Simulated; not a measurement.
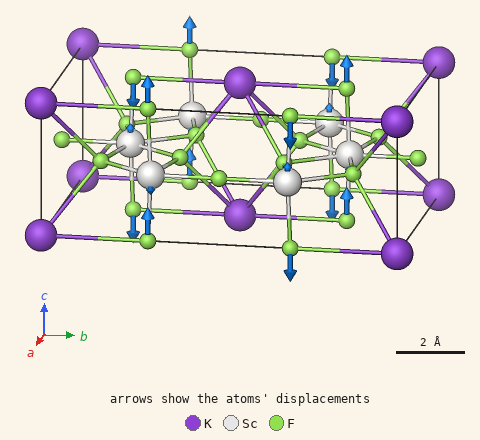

One vibrational mode of a crystal of KSc₂F₇ at the zone centre. The blue arrows give the relative displacements of the atoms. Style: ball-and-stick. Shown: the conventional cell (2 times the calculation's cell), slightly off an axis. Lengths and directions refer to the drawn axes.

The calculation used an electronic-structure code, DFT PBE, scalar-relativistic, plane waves, PAW. (plane-wave cutoff 420 eV; k-point mesh 4 × 4 × 6; occupations gaussian; smearing width 0.05 eV; no spin polarisation)

Frequencies are those without the non-analytic (LO–TO) term.

Give the symmetry, activity and frequency of this mode.

This is the B₃g mode at 424 cm⁻¹, optical level 24 of 27, counted from below, Raman-active by symmetry. The K and F (2c) atoms stay at rest; the F (8q) atoms hardly move; all motion is along c; atoms of one kind move against one another, with no net shift of any sublattice; of the bonds it mainly stretches F–Sc, some lengthening while others shorten; the kinetic energy is shared as F 80 %, Sc 20 %.

Run time: the PBE phonon run behind this needed 72 s on 2 threads of Intel Xeon 6975P-C (Granite Rapids), with a peak memory of 0.66 GiB. The command was `dft run input.yaml --threads 2 --pin off --max-ram 5120MiB --backend cpu --events-out ev --progress --plain --runs-dir out`. The host was shared, and the program was a development build.
